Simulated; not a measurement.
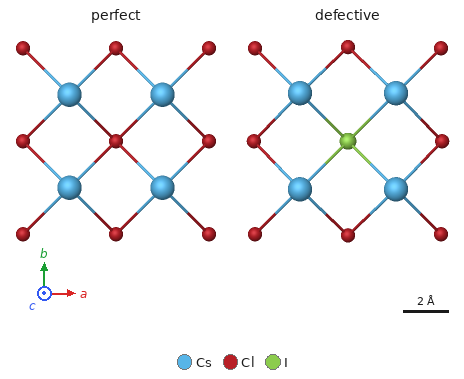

Left: perfect CsCl. Right: the same region with one point defect, after relaxing the atoms in a supercell of 32 sites. Style: ball-and-stick. Shown: the atoms within 6.0 Å of one point, in a slice 5.0 Å thick across the line of sight, along the c axis.

Computed with an electronic-structure code, DFT PBE, scalar-relativistic, plane waves, PAW. (plane-wave cutoff 420 eV; k-point mesh 2 × 2 × 2; occupations gaussian; smearing width 0.01 eV; no spin polarisation) The cell is small and the k-mesh coarse, so the numbers are rough. The axes drawn are those of the host's conventional cell.

Q: Which defect is it?

A: A chlorine atom is replaced by iodine.

The charge state of the cell is 0.

Q: How does the lattice respond?

A: In the host the Cl atom has 8 Cs at 3.64 Å; the I atom ends with 8 Cs at 3.76 Å. Of the host's atoms, a caesium atom moves furthest from its site, by 0.12 Å. Relaxing the atoms from the host's sites lowers the energy by 0.15 eV. At a tolerance of 0.02 Å the relaxed supercell has space group Fm-3m.

Wall times with 32 atoms in the input, where recorded: PBE single point, 7.7 s on 4 threads of Intel Xeon at 2.8 GHz (Skylake/Cascade Lake); PBE relaxation, 92 s on 4 threads of Arm Neoverse N1. This isn't a like-for-like benchmark. The machines were shared, so the times are rough. The program was a development build.
